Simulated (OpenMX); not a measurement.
System: Si.

```cif
data_structure
_symmetry_space_group_name_H-M 'P 1'
_symmetry_Int_Tables_number 1
_cell_length_a 6.6722
_cell_length_b 6.6722
_cell_length_c 6.6722
_cell_angle_alpha 90.000
_cell_angle_beta 90.000
_cell_angle_gamma 90.000
_cell_volume 297.03
loop_
_atom_site_label
_atom_site_type_symbol
_atom_site_fract_x
_atom_site_fract_y
_atom_site_fract_z
_atom_site_occupancy
Si1 Si 0.25000 0.00000 0.50000 1
Si2 Si 0.75000 0.50000 0.00000 1
Si3 Si 0.50000 0.00000 0.25000 1
Si4 Si 0.00000 0.50000 0.75000 1
Si5 Si 0.50000 0.25000 0.00000 1
Si6 Si 0.00000 0.75000 0.50000 1
Si7 Si 0.25000 0.50000 0.00000 1
Si8 Si 0.75000 0.00000 0.50000 1
Si9 Si 0.00000 0.25000 0.50000 1
Si10 Si 0.50000 0.75000 0.00000 1
Si11 Si 0.00000 0.50000 0.25000 1
Si12 Si 0.50000 0.00000 0.75000 1
```

Space group Im-3m; a structure from a database of computed crystals, not necessarily the ambient phase.

Computed with Kohn-Sham DFT of a periodic cell, LDA, OpenMX 2013 LDA set (OpenMX 3.8.5).

**What can the converged valence pseudo-density tell about the bonding?**

Si–Si (2.36 Å): ρ is about 0.53 e/Å³ halfway.

**Does the calculation give a band gap?**

It is gapped, with a Kohn–Sham gap of 0.56 eV on the k-point mesh (the band edges may lie off the mesh, which would make the gap smaller).

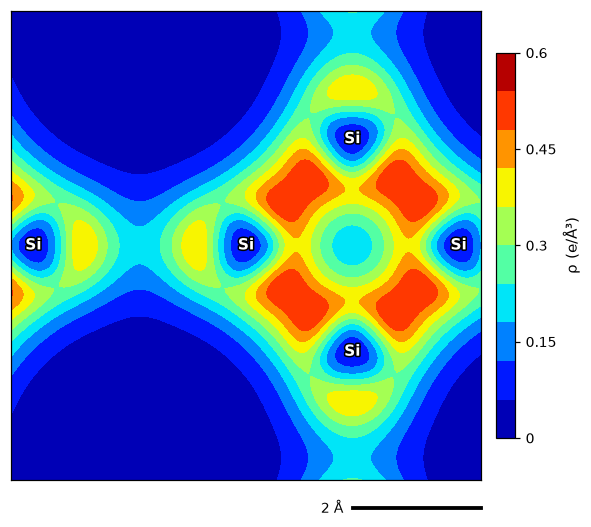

Computed valence pseudo-density on the (010) plane of the conventional cell. 

In a pseudopotential calculation such maps are meaningful between the atoms, not at the nuclei.

Timing: the LDA band structure behind this (6 atoms in its input) needed 65 s of wall time on one thread of Arm Neoverse V1. The command was `openmx Si.dat -nt 1 > Si.std`. The host was shared with other jobs.
